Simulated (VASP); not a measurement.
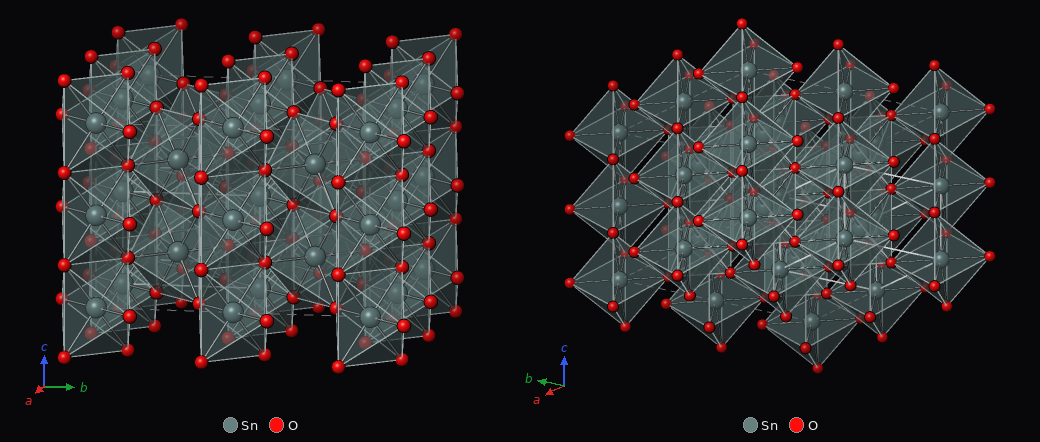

Polyhedra are drawn about Sn (bonds: O–Sn below 2.4 Å); other atoms are plain spheres. Two views of the same piece.

The compound is SnO₂ (space group P4_2/mnm, No. 136), taken as coordinates from a relaxation with VASP Kohn-Sham DFT of a periodic cell, PBE, VASP PAW PBE potentials, materialsproject in VASP 6.6.1.

Question: What figure surrounds each Sn atom, and what does it share with the other drawn polyhedra?

Answer: Sn: SnO6 octahedron, sharing corners with eight neighbours and edges with two neighbours.

Question: How do these polyhedra hang together as a whole?

Answer: They form a three-dimensional framework of corner- and edge-sharing octahedra.

Question: How far apart are the centres of linked polyhedra?

Answer: Centre to centre across a shared corner: 3.78 Å; across a shared edge: 3.24 Å.

The PBE cell relaxation behind this (6 atoms in its input) needed 7.6 min of wall time on one MPI rank of Intel Xeon Platinum 8488C (Sapphire Rapids). The command was `mpirun -np 1 vasp_std > vasp.out`. The host was shared, so the time is rough.
